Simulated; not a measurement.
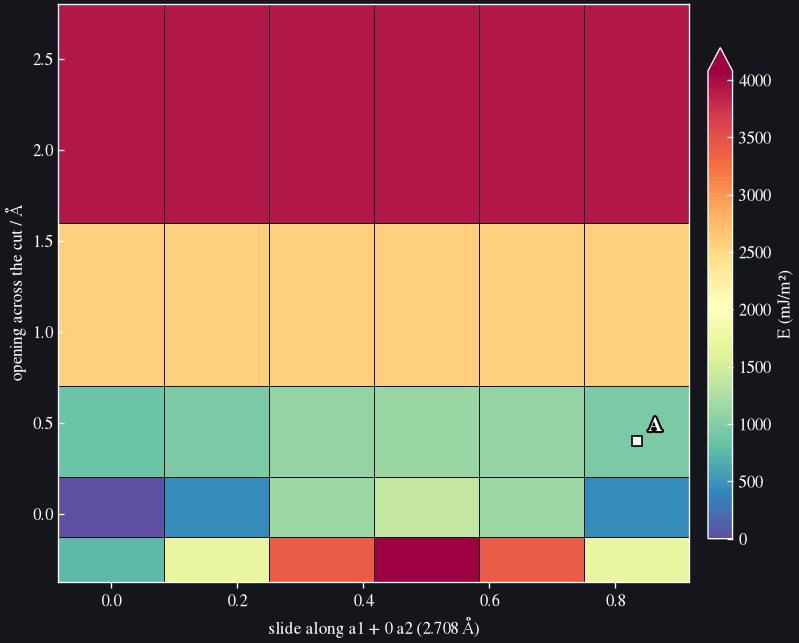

Rh (Fm-3m, No. 225; 6 atoms in the cell). Rigid slide and opening across a plane, one cut a cell; the plane is (1 1 1) of the conventional cell. The first coordinate is: slide along a1 + 0 a2 (2.708 Å); the second: opening across the cut. Nothing is relaxed (rigid halves). The grid has 6 × 5 points; 20 points were computed and 10 follow by symmetry. Points are written as (first, second). Energies are in mJ/m², from the lowest grid point. Computed with an electronic-structure code, DFT PBE, scalar-relativistic, plane waves, PAW. Settings: cutoff 420 eV, k-mesh 18×18×4 in the order of the run's cell vectors, gaussian smearing 0.15 eV, no spin polarisation.

Drawn: one coloured cell a grid point, one colour for all values above the top of the scale, the point A.

> Is A at rest? If not, where is it pushed?

A, at (0.833, 0.40 Å), is not a stationary point. The computed force is 980 mJ/m² for each unit of the axis towards larger values of the first coordinate and 2700 mJ/m² for each Å towards smaller values of opening across the cut.

PAW datasets: the set soft_1.

Timing: the run behind this (6 atoms in its input) needed 49 min (wall time) on 2 threads of Arm Neoverse N1. Command: `dft run input.yaml --threads 2 --pin off --max-ram 4096MiB --backend cpu --events-out ev --progress --plain --runs-dir out`. The host was shared, and the program was a development build.
